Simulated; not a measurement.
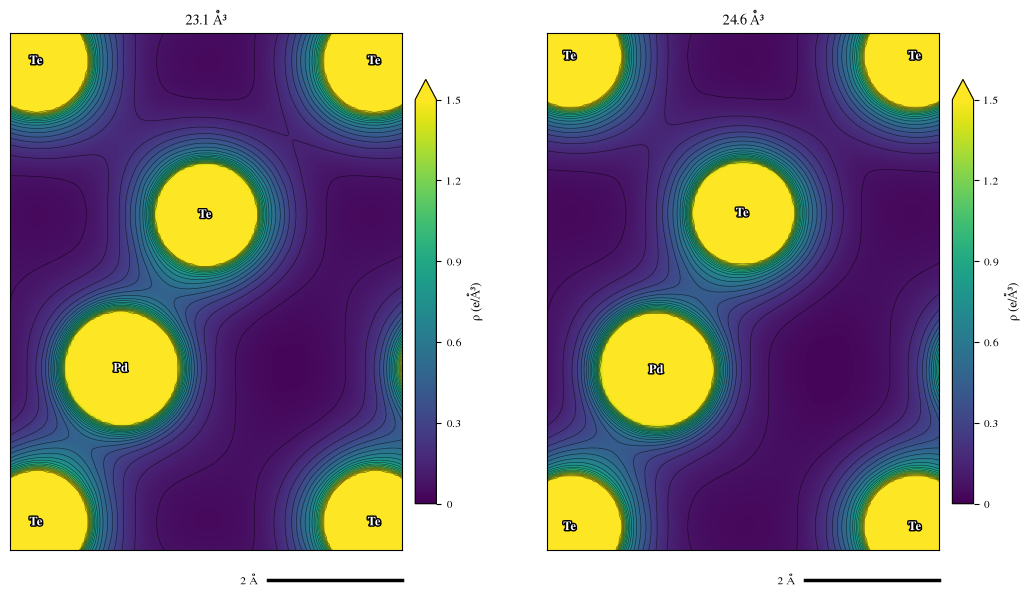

Te₂Pd. The valence electron density of cells scaled evenly to different volumes (given per atom above each panel), on the (110) plane of each (indices in the axes of the cell below), at one length scale and on one colour scale.

Theory: Kohn-Sham DFT of a periodic cell, LDA, built-in PAW.

Core electrons are frozen (PAW), and the valence fields are smoothed inside the atomic spheres.

The largest cell:

```
Te Pd
1.0
     4.06323    0.00000    0.00000
    -2.03162    3.51886    0.00000
     0.00000    0.00000    5.16015
Te Pd
2 1
Direct
  0.66667 0.33333 0.75000
  0.33333 0.66667 0.25000
  0.00000 0.00000 0.00000
```

| volume (Å³/atom) | Te–Pd contact in the plane (Å) | ρ at its midpoint (e/Å³) | pressure (GPa) | 
| --- | --- | --- | --- |
| 23.15 | 2.624 | 0.477 | 4.8 | 
| 23.63 | 2.642 | ? | ? | 
| 24.59 | 2.677 | 0.437 | −1.6 | 

> Estimate the missing row, and compare with the calculation.

Over the known rows ln ρ falls by 1.65 per Å of Te–Pd distance (the line through the two), which gives 0.463 e/Å³ at 2.642 Å; the calculation gives 0.463 e/Å³. For the pressure, a straight line in volume between the neighbouring rows gives 2.7 GPa; the calculation gives 2.4.

Timing: 3 timed runs behind this (LDA single point; inputs of 3 atoms) took 3.5 to 4.1 s of wall time each, on one thread of Intel Xeon at 2.3 GHz. Launch command: `dft run input.yaml --threads 1 --pin off --max-ram 3584MiB --backend cpu --events-out ev --progress --plain --runs-dir out`. The hosts were shared with other jobs. The program was a development build.
